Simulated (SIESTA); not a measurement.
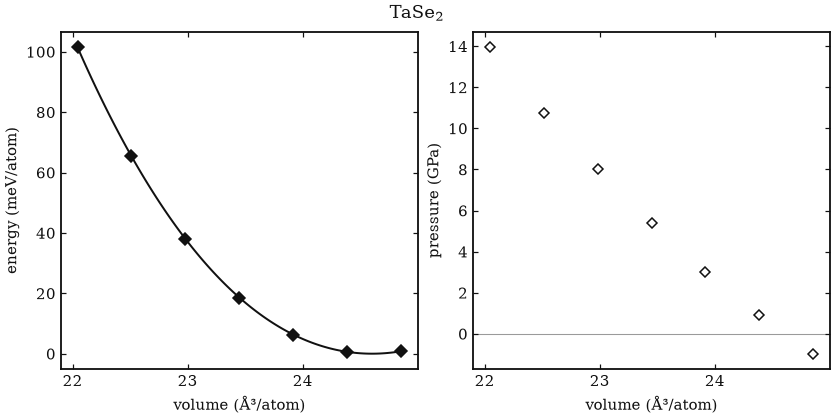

The plot gives the computed energy and pressure against volume for TaSe₂, space group R3m (No. 160).

The given structure:
```cif
data_structure
_symmetry_space_group_name_H-M 'P 1'
_symmetry_Int_Tables_number 1
_cell_length_a 7.0310
_cell_length_b 7.0310
_cell_length_c 7.0310
_cell_angle_alpha 28.587
_cell_angle_beta 28.587
_cell_angle_gamma 28.587
_cell_volume 70.35
loop_
_atom_site_label
_atom_site_type_symbol
_atom_site_fract_x
_atom_site_fract_y
_atom_site_fract_z
_atom_site_occupancy
Ta1 Ta 0.99994 0.99994 0.99994 1
Se1 Se 0.58417 0.58417 0.58417 1
Se2 Se 0.74889 0.74889 0.74889 1
```

How it was computed, with SIESTA 5.4.2: DFT in numerical atomic orbitals with pseudopotentials, no spin polarisation; energies at scaled volumes of the given cell, shape and fractions fixed, counted from the fit's minimum, third-order Birch-Murnaghan fit. Level: PBE.

k mesh 9×9×9; occupations Fermi–Dirac; smearing width 0.05 eV; potentials PseudoDojo 0.4 standard, converted to PSML; program settings basis DZP, mesh cutoff 800 Ry.

Tabulate the plotted points.

```json
{"volume (Å³/atom)": "22.04", "energy (meV/atom)": "101", "pressure (GPa)": "13.95"}
{"volume (Å³/atom)": "22.51", "energy (meV/atom)": "65", "pressure (GPa)": "10.77"}
{"volume (Å³/atom)": "22.98", "energy (meV/atom)": "38", "pressure (GPa)": "8.00"}
{"volume (Å³/atom)": "23.45", "energy (meV/atom)": "18", "pressure (GPa)": "5.39"}
{"volume (Å³/atom)": "23.92", "energy (meV/atom)": "6", "pressure (GPa)": "3.00"}
{"volume (Å³/atom)": "24.39", "energy (meV/atom)": "1", "pressure (GPa)": "0.92"}
{"volume (Å³/atom)": "24.86", "energy (meV/atom)": "1", "pressure (GPa)": "-0.97"}
```

Note: mulliken charges of long orbitals; short basis over semicore shells; the atomic fractions, and in a volume scan the shape, are frozen while scaling, which makes layered, chain and framework solids too stiff.

Cost: the PBE equation of state behind this (3 atoms in its input) took 38 min of wall time on one thread of Arm Neoverse V1. The host was shared, so the time is rough.
